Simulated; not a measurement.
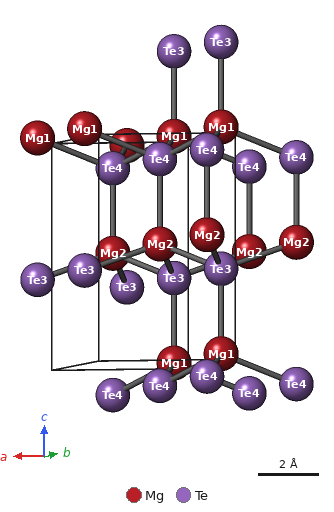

Starting structure of a crystal of MgTe (a generated structure, set up in P6_3mc). Style: ball-and-stick. Shown: the cell of the calculation, repeated 1 × 2 × 1 with one cell outlined, from a free direction.

Case: Cd → Mg on all its sites, cell and atoms relaxed.

These are results of DFT PBE, scalar-relativistic, plane waves, PAW, not measurements.

Input file:
```yaml
crystal:
  lattice:
    - [4.6428934719, 0.0, 0.0]
    - [-2.321446736, 4.0208636938, 0.0]
    - [0.0, 0.0, 7.6100272132]
  atoms:
    - { symbol: Mg, position: [0.3333333333, 0.6666666667, 0.0002204787] }
    - { symbol: Mg, position: [0.6666666667, 0.3333333333, 0.5002204787] }
    - { symbol: Te, position: [0.3333333333, 0.6666666667, 0.3747795213] }
    - { symbol: Te, position: [0.6666666667, 0.3333333333, 0.8747795213] }
basis:
  ecutwfc: 420
kpoints:
  mp_grid: { grid: [6, 6, 4] }
hamiltonian:
  xc: pbe
scf:
  occupations: { method: gaussian, width: 0.02 }
output:
  forces: true
  stress: true
  eigenvalues: true
relax:
  adjacent_minimum: "off"
  f_tol: 0.01
  max_steps: 60
  cell: { stress_tol: 0.1 }
```

Launched with:
```bash
dft run input.yaml --threads 1 --pin off --max-ram 2560MiB --backend cpu --events-out ev --progress --plain --runs-dir out
```

> Where does the relaxation end?

The largest moves relative to the cell, 0.007 Å, are those of Mg1, Mg2, Te3 and Te4. Mg1 goes along −c. By element the largest moves are Mg 0.007 Å, Te 0.007 Å. The volume changes by −2.9 %, with a = b 4.643 → 4.609 Å (−0.7 %), c 7.610 → 7.502 Å (−1.4 %). Near-neighbour distances that change, for instance: Mg1–Te3 2.850 → 2.824 Å. The space group stays P6_3mc (No. 186). Over 2 accepted moves (3 points after the start) the energy falls by 3.2 meV per atom. The largest force component goes from 0.017 to 0.0011 eV/Å. Pressure: −0.94 GPa at the start and −0.01 GPa at the end. At 1 point the geometry stayed and the basis and grid were re-selected for the new cell (energy shift of 0.1 meV per atom at most each time).

After the run, drawn alike:

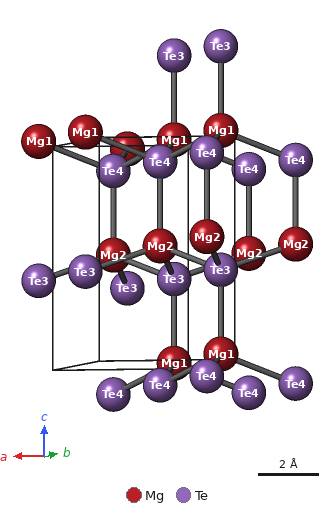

Run time: the PBE cell relaxation behind this (4 atoms in its input) needed 32 s on one thread of Intel Xeon Platinum 8259CL (Skylake/Cascade Lake), with a peak memory of 0.45 GiB. The host was shared with other jobs. The program was a development build.
